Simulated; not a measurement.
TiSi: space group P-3m1 (No. 164), a = 4.547 Å, b = 4.547 Å, c = 5.089 Å, α = 90.00°, β = 90.00°, γ = 120.00°. Source: coordinates from a relaxation with DFT PBE, scalar-relativistic, plane waves, PAW. Forms under 0.4 % of the area are left out.

### What shape follows from the Bravais–Friedel–Donnay–Harker rule?

The forms computed, by share of the surface:

```json
{"form": "{100}", "faces": "6", "d (Å)": "3.937", "share of area (%)": "60.7"}
{"form": "{001}", "faces": "2", "d (Å)": "5.089", "share of area (%)": "39.3"}
```

Widths along a, b and c stand as 1.00 : 1.00 : 0.67.

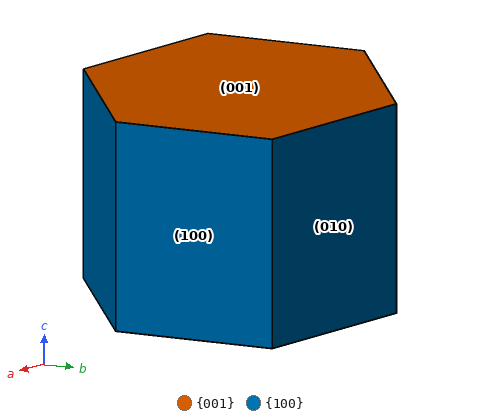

The computed shape, faces indexed. The rule is geometric and ignores bonding and growth conditions.

The PBE cell relaxation behind this (6 atoms in its input) needed 86 s of wall time on one thread of Intel Xeon 6975P-C (Granite Rapids), with a peak memory of 0.6 GiB. The host was shared, so the time is rough. The program was a development build.
